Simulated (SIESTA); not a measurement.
# A series of single points on Sb

System: Sb (1 atom in the cell).
Method: Kohn-Sham DFT of a periodic cell, LDA, PseudoDojo 0.4 standard, converted to PSML, no spin polarisation (SIESTA 5.4.2).

The 7 runs differ only in the geometry, by an even scaling of the cell at fixed fractional positions. The structure derives from a Materials Project entry.

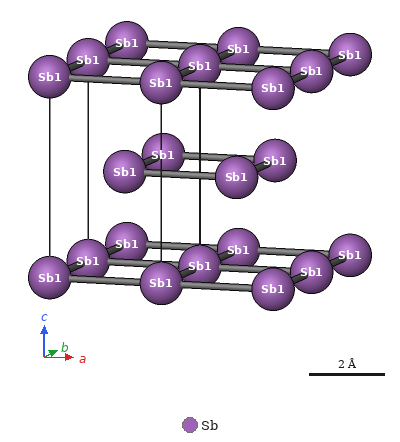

Figure 1. The structure of run 4 (ball-and-stick view of the cell 2 times as large as that of the calculation, set on its symmetry axes, repeated 2 × 2 × 1, seen slightly off an axis; atoms are numbered from 1 in the order of the input). An atom can appear more than once, as a periodic image.

**Input of run 4**
```
SystemName                      Sb
SystemLabel                     Sb
NumberOfSpecies                 1
NumberOfAtoms                   1
%block ChemicalSpeciesLabel
  1  51 Sb
%endblock ChemicalSpeciesLabel

LatticeConstant                 1.0 Ang
%block LatticeVectors
    -1.5765401831     1.5765401831     2.7119384313
     1.5765401831    -1.5765401831     2.7119384313
     1.5765401831     1.5765401831    -2.7119384313
%endblock LatticeVectors
AtomicCoordinatesFormat         Fractional
%block AtomicCoordinatesAndAtomicSpecies
     0.0000000000     0.0000000000     0.0000000000  1  Sb
%endblock AtomicCoordinatesAndAtomicSpecies

%block kgrid.MonkhorstPack
   12   0   0  0.0
    0  12   0  0.0
    0   0  12  0.0
%endblock kgrid.MonkhorstPack
XC.Functional                   LDA
XC.Authors                      PW92
PAO.BasisSize                   DZP
PAO.EnergyShift                 0.003 Ry
Mesh.Cutoff                     500 Ry
OccupationFunction              FD
ElectronicTemperature           0.05 eV
MaxSCFIterations                120
SCF.MustConverge                false
SCF.Mixer.Method                Pulay
SCF.Mixer.Weight                0.25
SCF.Mixer.History               8
SCF.DM.Tolerance                5.0e-05
SCF.H.Tolerance                 1.0e-03 eV
WriteForces                     true
Charge.Mulliken                 end
%block PAO.Basis
  Sb 4
  n=5 0 2
    5.972 0.000
  n=5 1 2
    7.827 0.000
  n=4 2 2
    3.490 0.000
  n=5 2 1
    7.827
%endblock PAO.Basis
```

Command:
```bash
siesta < Sb.fdf > Sb.out 2>&1
```

Lattice vectors (Å) and fractional positions of run 4:
```
  -1.576540    1.576540    2.711938
   1.576540   -1.576540    2.711938
   1.576540    1.576540   -2.711938
Sb  0.000000  0.000000  0.000000
```

Run 5 differs from it as follows:
```diff
-    -1.5765401831     1.5765401831     2.7119384313
-     1.5765401831    -1.5765401831     2.7119384313
-     1.5765401831     1.5765401831    -2.7119384313
+    -1.5869811508     1.5869811508     2.7298988119
+     1.5869811508    -1.5869811508     2.7298988119
+     1.5869811508     1.5869811508    -2.7298988119
```

**Results, with one run withheld**

```csv
run,volume per atom (Å³),"free energy per atom, from the lowest run given (meV)",pressure (GPa)
1,25.344,16.20,4.09
2,25.883,5.45,2.36
3,26.423,0.28,0.78
4,26.962,0.00,−0.59
5,27.501,?,?
6,28.040,12.40,−3.02
7,28.580,24.22,−3.99
```

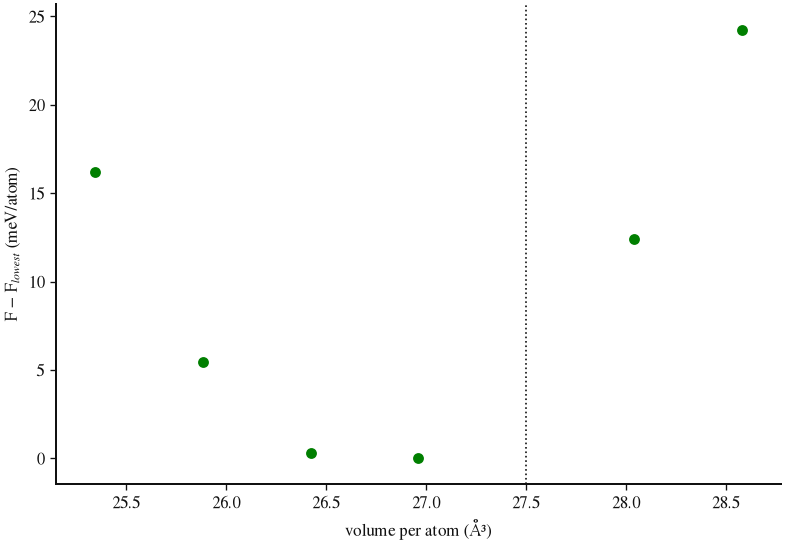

Figure 2. Free energy per atom of the runs given; the dotted line marks run 5.

Estimate the energy of run 5 from the others.

A cubic polynomial in V^(−2/3) (the Birch–Murnaghan form), fitted to the 6 runs given, misses them by at most 0.02 meV per atom. With x = V^(−2/3) − 0.11157 Å⁻², it reads F = −0.3545 − 657.45 x + 1.0284e+06 x² + 1.4207e+06 x³ (meV per atom). At run 5 it gives 4.21 meV per atom, and the run itself gives 4.22. The slope of the fit gives a pressure −dF/dV of −1.86 GPa there, and the run prints −1.85 GPa. The fit has its minimum at 26.719 Å³ per atom, where V d²F/dV² gives 68.7 GPa. Cell shape and fractional positions are held, so this is the stiffness under even scaling; the relaxed bulk modulus wasn't computed.

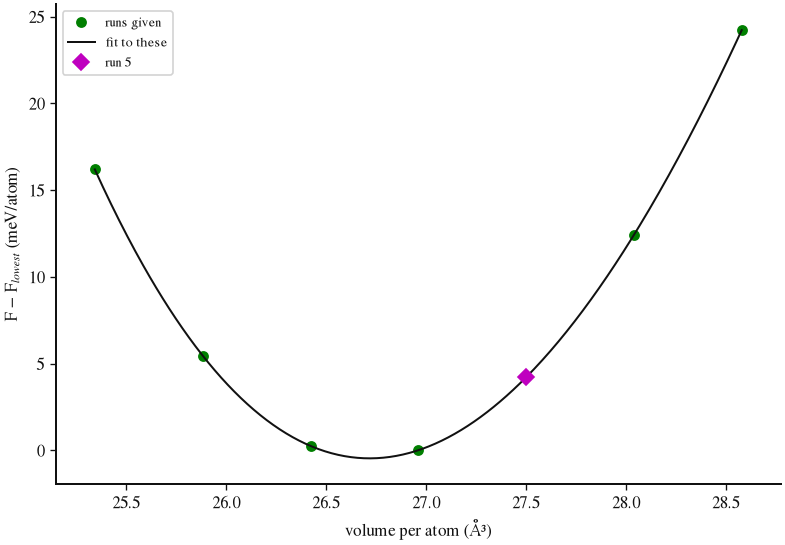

Figure 3. The fit and the withheld run.

**Some lines of the output (run 5)**
```
[...]
outcell: Cell volume (Ang**3)        :     27.5011
stepf: Fermi-Dirac step function
siesta: Etot    =     -2468.487370
siesta: FreeEng =     -2468.492755
        iscf     Eharris(eV)        E_KS(eV)     FreeEng(eV)     dDmax    Ef(eV) dHmax(eV)
siesta: E_KS(eV) =            -2468.5108
siesta: E_KS - E_eggbox =     -2468.5108
siesta: Etot    =     -2468.510816
siesta: FreeEng =     -2468.516449
siesta:         Fermi =      -4.190364
siesta: Cell volume =         27.501101 Ang**3
    Orbital volume contribution        =           1.115642 eV
```

Notes: Points of doubt noted for this run: mulliken charges mean little with such far-reaching orbitals. With a small basis of atomic orbitals these values can differ much from converged plane-wave results.

Timing: 7 timed runs behind this (LDA single point) needed 16 to 18 s of wall time each (median 17 s), on one thread of Arm Neoverse V2. Launch command of the longest: `siesta Sb.fdf > Sb.out 2>&1`. The hosts were shared with other jobs.
